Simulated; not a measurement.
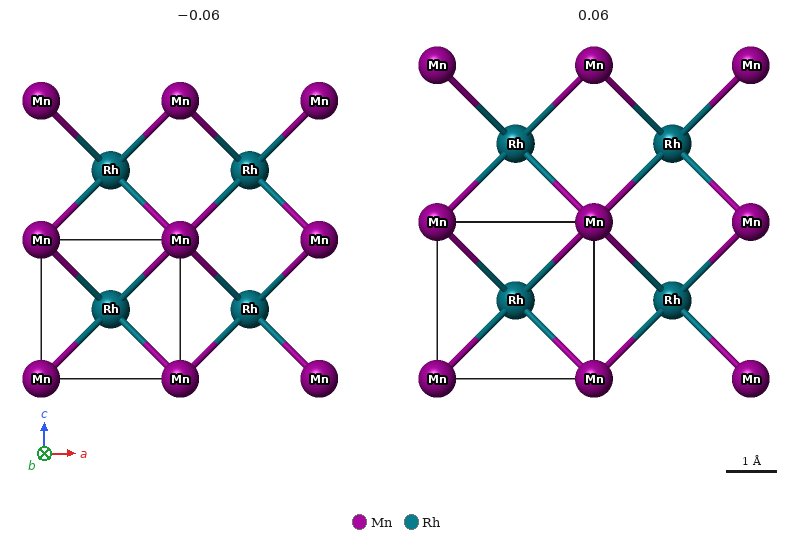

Solid MnRh (set up in Pm-3m), under equal strain along all axes (cell held, atoms fixed by symmetry), with energies (extrapolated to zero smearing) counted from the relaxed crystal, which is the row at zero. The picture shows the first and the last member. The picture is a ball-and-stick view of the cell of the calculation, repeated 2 × 1 × 2 with one cell outlined, seen along the b axis.

Computed with an electronic-structure code: DFT PBEsol, scalar-relativistic, plane waves, PAW. (plane-wave cutoff 420 eV; k-point mesh 18 × 18 × 18; occupations gaussian; smearing width 0.1 eV; collinear spin)

```csv
strain,energy (meV/atom),a (Å)
−0.06,350.51,2.808
−0.04,?,?
−0.02,33.16,2.928
0.0,0.00,2.988
0.02,29.18,3.047
0.04,108.45,3.107
0.06,225.60,3.167
```

Question: Estimate the missing row from the others, and compare with the calculation.

Answer: A parabola through three neighbouring rows (−0.06, −0.02, 0.0) gives, with Lagrange weights, (0.3333)(350.51) + (1.0000)(33.16) + (−0.3333)(0.00) = 149.98 meV/atom. The calculation gives 144.24 meV/atom (a = 2.868 Å). The estimate is 5.74 meV/atom too high. From the first member to the last: Rh–Rh 2.808 → 3.167 Å, Mn–Rh 2.432 → 2.743 Å.

The whole series:

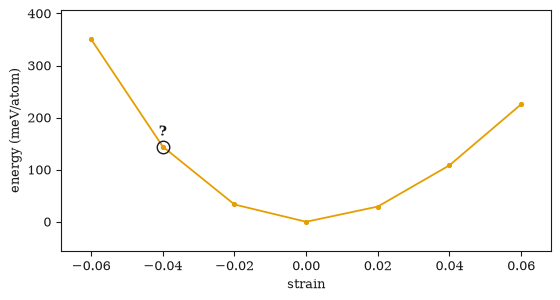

The cells carry a magnetic moment (3.6 to 4.1 μB per cell, summed over the sites, first to last member); only the order that this cell allows was tried.

Whether another phase lies lower wasn't checked.

Run times: 7 of the runs behind this (PBEsol single point; inputs of 2 atoms) took 17 to 26 s of wall time each (median 20 s), on one thread of Arm Neoverse V1 or Arm Neoverse V2. Launch command: `dft run input.yaml --threads 1 --pin off --max-ram 2560MiB --backend cpu --events-out ev --progress --plain --runs-dir out`. The hosts were shared with other jobs. The program was a development build.
